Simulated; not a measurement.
Cell and atoms:

```cif
data_structure
_symmetry_space_group_name_H-M 'P 1'
_symmetry_Int_Tables_number 1
_cell_length_a 3.7504
_cell_length_b 3.7504
_cell_length_c 6.2661
_cell_angle_alpha 90.000
_cell_angle_beta 90.000
_cell_angle_gamma 120.000
_cell_volume 76.33
loop_
_atom_site_label
_atom_site_type_symbol
_atom_site_fract_x
_atom_site_fract_y
_atom_site_fract_z
_atom_site_occupancy
Fe1 Fe 0.00000 0.00000 0.00000 1
I1 I 0.33333 0.66667 0.25000 1
I2 I 0.66667 0.33333 0.75000 1
```

Question: Describe what this structure looks like.

Answer: The stoichiometry is FeI2. Space group P-3m1 (No. 164), lattice primitive hexagonal. Type of structure: cadmium iodide (CdI₂, 1T) type. One cell contains 1 Fe, 2 I, 3 atoms in all. The polyhedra are FeI6 octahedra; they share edges. The coordination shell of Fe holds six I in an octahedral arrangement at 2.67 Å. Each I atom has three Fe in a trigonal pyramidal arrangement at 2.67 Å around it. The contacts within bonding distance build FeI2 layers parallel to (001).

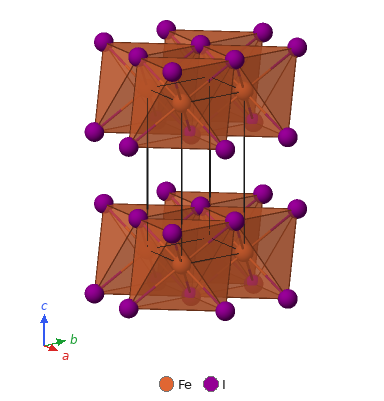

Polyhedral representation of a periodic structure, projected slightly off an axis. The frame is the conventional unit cell; atoms at its boundary are shown with their periodic copies. Some neighbours outside the box are added.

The structure comes from a structure as deposited in the Crystallography Open Database. The cell was then strained or its atoms displaced on purpose. It was the input of a calculation with the program.

At this level of theory the run's own cell isn't at rest (forces up to 1.6 eV/Å), so its distances can differ from those at equilibrium, the more so the softer the solid.

Time and hardware: the run behind this (3 atoms in its input) needed 2.2 s of wall time on 2 threads of AMD EPYC 7R43 (Zen 3), with a peak memory of 0.46 GiB. Command: `dft run input.yaml --threads 2 --pin off --max-ram 6144MiB --backend cpu --events-out ev --progress --plain --runs-dir out`. The host was shared, and the program was a development build.
